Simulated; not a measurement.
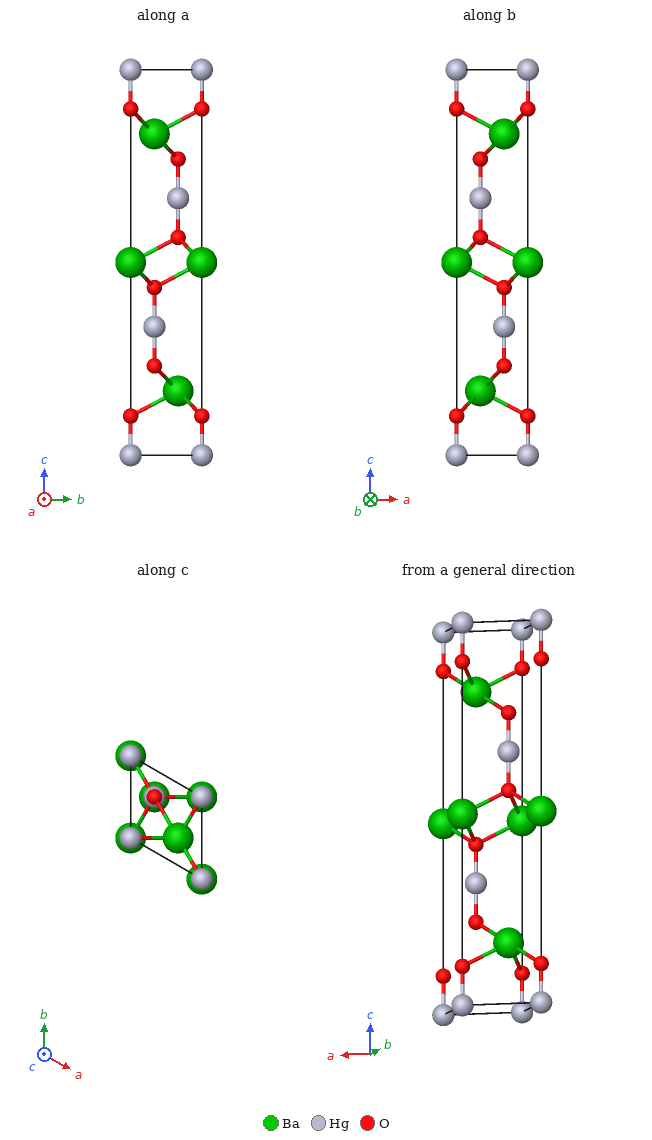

The crystal in a ball-and-stick representation, seen along the a axis, along the b axis, along the c axis and from a general direction. One conventional unit cell is outlined, and atoms on its boundary appear in each equivalent place.

A stick is drawn for Ba–O up to 3.42 Å, Hg–O up to 2.50 Å (cut-off distances).

Question: Formula?

Answer: BaHgO₂. The cell holds 3 Ba, 3 Hg, 6 O, counting shared atoms by their share.

Question: What lattice type does the structure have?

Answer: Rhombohedral (trigonal R) lattice; the crystal system is trigonal.

Question: Determine the space group.

Answer: R-3m (No. 166), with Ba on 3b, Hg on 3a and O on 6c.

Question: Which prototype does it follow?

Answer: Delafossite (3R) type.

Question: What is the topology of the bonding, in broad terms?

Answer: With all bonds counted the structure is a three-dimensional framework. Leaving out the bonds to Ba, what remains is separate HgO2 groups.

Its origin is a structure listed in the Materials Project. Earlier steps of the study may have refined or changed the cell and positions. A calculation with the program used it as input.

At this level of theory the cell isn't at rest (stretched, at -5 GPa), so its distances can differ from those at equilibrium, the more so the softer the solid.

The LDA single point behind this (4 atoms in its input) needed 4 s of wall time on one thread (processor not recorded). The program was a development build.
